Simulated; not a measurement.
**Ge: 9 runs along one coordinate**

System: Ge (2 atoms in the cell).
Method: DFT PBE, scalar-relativistic, plane waves, PAW, no spin polarisation.

The 9 runs differ only in the geometry, by a strain of the cell at fixed fractional positions. Against run 5, the strain is εzz = η. The structure derives from an entry of the Crystallography Open Database.

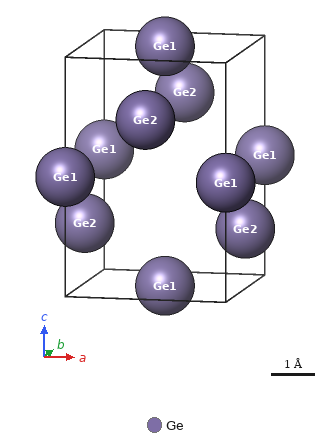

Figure 1. The structure of run 5 (spheres-only view of the cell 2 times as large as that of the calculation, set on its symmetry axes, seen slightly off an axis; atoms are numbered from 1 in the order of the input).

### Input of run 5
```yaml
crystal:
  lattice:
    - [-0.1152213909, 2.8805347716, 2.8805347716]
    - [2.8805347716, -0.1152213909, 2.8805347716]
    - [2.7653133807, 2.7653133807, 0.0]
  atoms:
    - { symbol: Ge, position: [0.5, 0.5, 0.5] }
    - { symbol: Ge, position: [0.75, 0.75, 0.75] }
basis:
  ecutwfc: 420
kpoints:
  mp_grid: { grid: [14, 14, 14] }
hamiltonian:
  xc: pbe
scf:
  occupations: { method: gaussian, width: 0.15 }
output:
  forces: true
  stress: true
  eigenvalues: true
```

Command:
```bash
dft run input.yaml --threads 1 --pin off --max-ram 2048MiB --backend cpu --events-out ev --progress --plain --runs-dir out
```

Lattice vectors (Å) and fractional positions of run 5:
```
  -0.115221    2.880535    2.880535
   2.880535   -0.115221    2.880535
   2.765313    2.765313    0.000000
Ge  0.500000  0.500000  0.500000
Ge  0.750000  0.750000  0.750000
```

Run 7 differs from it as follows:
```diff
-    - [-0.1152213909, 2.8805347716, 2.8805347716]
-    - [2.8805347716, -0.1152213909, 2.8805347716]
+    - [-0.1152213909, 2.8805347716, 2.938145467]
+    - [2.8805347716, -0.1152213909, 2.938145467]
```

### Results, with one run withheld

```csv
run,strain parameter η (%),"free energy per atom, from the lowest run given (meV)",pressure (GPa)
1,−4.0000,15.91,3.38
2,−3.0000,9.44,2.65
3,−2.0000,4.67,1.95
4,−1.0000,1.54,1.28
5,0.0000,0.00,0.65
6,1.0000,0.01,0.06
7,2.0000,?,?
8,3.0000,4.47,−1.02
9,4.0000,8.83,−1.51
```

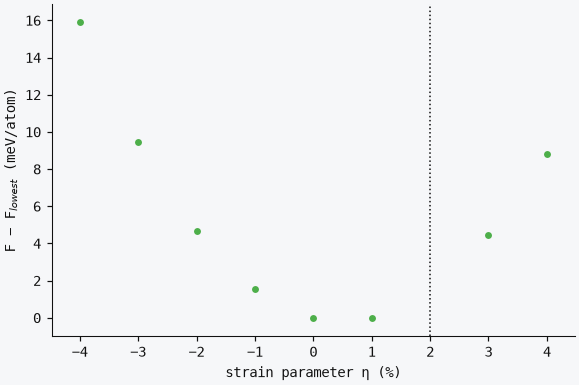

Figure 2. Free energy per atom of the runs given; the dotted line marks run 7.

Fit the runs given and predict run 7.

A cubic polynomial in the coordinate, fitted to the 8 runs given, misses them by under 0.01 meV per atom. With x = η + 0.2500, it reads F = 0.23814 − 1.1442 x + 0.77903 x² − 0.0080439 x³ (meV per atom). At run 7 it gives 1.52 meV per atom, and the run itself gives 1.52. The fit has its minimum at η = 0.4929 %.

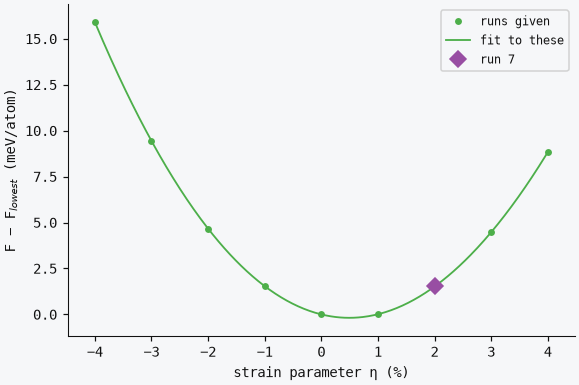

Figure 3. The fit and the withheld run.

### Output, shortened to warnings, some set-up lines, iterations and results (run 7)
```
Basis set: ecut = 420 eV, 945 PW (Γ), exchange–correlation on 60×60×54 points (8 copies of the dense FFT grid, shifted against one another)
Symmetry: 8 space group operations
k-points: 428 of 2744
Initial density: superposition of atomic densities (neutral atoms: chi_scale 0, normalization atom), corrected by the library's trained network
[...]
SCF iter   1: F=—  HF=-8589.896367 eV  |F-HF|=—  |Δ(HF+E_count)|=         —  Δρ=1.38e-3  dr2=1.17e-3  ethr=1.77e-3  ⟨swp⟩=5.3  Hψ=35400  notcnv=0
SCF iter   2: F=—  HF=-8589.895902 eV  |F-HF|=—  |Δ(HF+E_count)|=   4.64e-4  Δρ=1.09e-3  dr2=7.26e-4  ethr=4.20e-6  ⟨swp⟩=2.0  Hψ=15584  notcnv=0
SCF iter   3: F=—  HF=-8589.895876 eV  |F-HF|=—  |Δ(HF+E_count)|=   2.66e-5  Δρ=6.22e-4  dr2=3.35e-4  ethr=2.59e-6  ⟨swp⟩=2.8  Hψ=13806  notcnv=0
SCF iter   4: F=—  HF=-8589.895978 eV  |F-HF|=—  |Δ(HF+E_count)|=   1.02e-4  Δρ=3.62e-4  dr2=3.06e-5  ethr=1.20e-6  ⟨swp⟩=2.0  Hψ=9469  notcnv=0
SCF iter   5: F=—  HF=-8589.895978 eV  |F-HF|=—  |Δ(HF+E_count)|=   3.32e-7  Δρ=6.11e-5  dr2=2.57e-6  ethr=1.09e-7  ⟨swp⟩=2.0  Hψ=13690  notcnv=0
SCF iter   6: F=—  HF=-8589.895981 eV  |F-HF|=—  |Δ(HF+E_count)|=   3.89e-6  Δρ=3.22e-5  dr2=2.43e-7  ethr=9.16e-9  ⟨swp⟩=2.0  Hψ=9431  notcnv=0
SCF iter   7: F=-8589.895982 eV  HF=-8589.895982 eV  |F-HF|=3.59e-8  |Δ(HF+E_count)|=   1.02e-7  Δρ=1.06e-5  dr2=2.71e-8  ethr=3.57e-10  ⟨swp⟩=5.0  Hψ=34246  notcnv=0
SCF 1 converged in 7 iterations: F = -8589.895982 eV  dr2 = 2.71e-8
SCF converged after 7 iterations
Free energy (F): -8589.895982 eV
Harris-Foulkes:  -8589.895982 eV  (|F-HF|=3.59e-8)
Internal energy: -8589.895075 eV  (E = F + TS)
E sigma→0 (E₀):  -8589.895528 eV
Entropy (-TS):   -0.000907 eV (-0.453 meV/atom)
Fermi energy:    7.612898 eV
--- Per-component energies (eV) ---
  E_band       = -321.258725
  E_kinetic    = 221.352291
  E_local      = -5049.770942  (includes V_loc(G=0)·N_el)
  E_nonlocal   = 836.037774
  E_hartree    = 2211.860097
  E_xc         = -150.412922
  E_vxc        = -128.208172  (∫ρ·V_xc dr)
  E_paw        = -4038.942118  (= ΣΔE_a)
  E_vpaw       = -624.402254  (= ΣTr[D̂ρ^β])
  E_aug_tail   = 0.000618  (compensation charges beyond the density's cutoff)
  E_ewald      = -2620.019872
  E_smearing   = -0.000907  (= −TS)
  E_closure    = 0.000000  (closes the sum)
  Σ components = -8589.895982   (vs F -8589.895982, Δ=0.00e0)
--- Forces (eV/Å), atoms counted from 1 ---
  atom   1  Ge    -0.00000000     0.00000000    -0.55119673
  atom   2  Ge     0.00000000    -0.00000000     0.55119673
  max |Σ_I F_I| component: 1.11e-16 eV/Å
--- Stress (GPa, compression-positive) ---
        0.007644       5.504043      -0.000000
        5.504043       0.007644      -0.000000
        0.000000      -0.000000      -1.504204
  P = ⅓ Tr σ = -0.4963 GPa (-4.963 kbar)
```

Time and hardware: 9 timed runs behind this (PBE single point; inputs of 2 atoms) needed 9.1 to 12 s of wall time each (median 10 s), on one thread of Intel Xeon 6975P-C (Granite Rapids). The hosts were shared with other jobs. The program was a development build.
